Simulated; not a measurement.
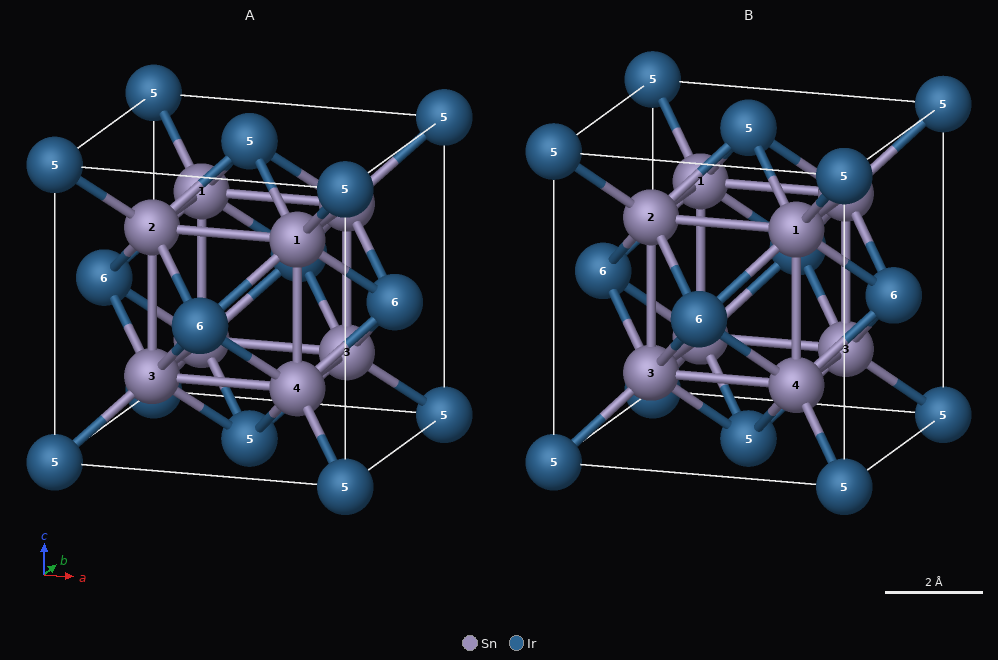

Two geometries of a crystal of Sn2Ir (set up in Fm-3m): one is the relaxed structure, the other was perturbed away from it. Style: ball-and-stick. Shown: the conventional cell (2 times the calculation's cell), slightly off an axis. Lengths and directions refer to the drawn axes.

Computed with an electronic-structure code, DFT r2SCAN, scalar-relativistic, plane waves, PAW. Set-up: plane-wave cutoff 500 eV; k-point mesh 8 × 8 × 6; occupations gaussian; smearing width 0.1 eV; no spin polarisation.

Which is the distorted one, and what does the distortion cost?

Answer. Structure B is the perturbed one. Strain along c alone, +4.5 %, is applied. Symmetry leaves the atoms no freedom, so this is a single point. Near-neighbour distances before and after: Sn–Sn 3.182 → 3.182 to 3.326 Å, Ir–Sn 2.756 → 2.798 Å. The space group (tolerance 0.01 Å) goes from Fm-3m (No. 225) to I4/mmm (No. 139). Energy change: +21.8 meV per atom. The pressure goes from 0.0 to −4.9 GPa. The principal stresses (compression positive) are −6.9 GPa along c and −4.0 GPa across it. All forces vanish by symmetry. Both are metals.

Time and hardware: of two of the runs behind this (r2SCAN single point; inputs of 6 atoms), the shorter took 53 s of wall time and the longer 55 s, on one thread of Arm Neoverse V1. The hosts were shared, so the times are rough. The program was a development build.
